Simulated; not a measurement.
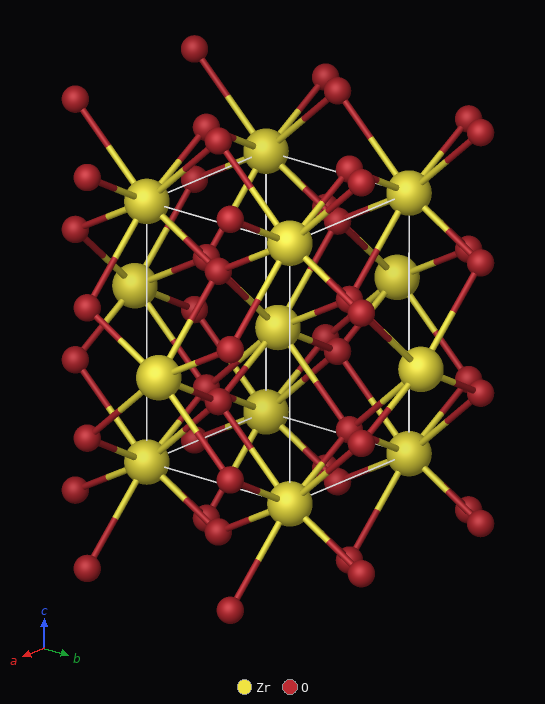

Crystal structure, ball-and-stick style, seen from a general direction. One conventional unit cell is framed, with atoms on its boundary repeated. Atoms just outside the outline that bond to atoms inside are added.

ZrO$_{2}$, space group P4_2/nmc (No. 137), a = 3.60 Å, b = 3.60 Å, c = 5.38 Å, α = 90.00°, β = 90.00°, γ = 90.00°.

Level of theory and settings: DFT, PBE, plane waves, PAW, a 420 eV plane-wave basis, the zone sampled with 8×8×6 points, Fermi-Dirac smearing of 0.02 eV, no spin polarisation.

**Is the electronic structure metallic or gapped?**

An insulator at this level, with a gap of 4.15 eV, indirect; the smallest direct gap is 4.20 eV.

**State the hydrostatic pressure.**

The computed pressure is 0.3 GPa (compressed: it would expand). The stress isn't hydrostatic: its largest component is 3.5 GPa.

Provenance: a structure listed in the Materials Project. The cell was then strained or its atoms displaced on purpose. It was run through an electronic-structure code as a DFT input.

The PBE single point behind this (6 atoms in its input) needed 2.5 s (wall time) on 2 threads of AMD EPYC 7R13 (Zen 3), with a peak memory of 0.41 GiB. Launch command: `dft run input.yaml --threads 2 --pin off --max-ram 20275MiB --backend cpu --events-out ev --progress --plain --runs-dir out`. The host was shared, and the program was a development build.
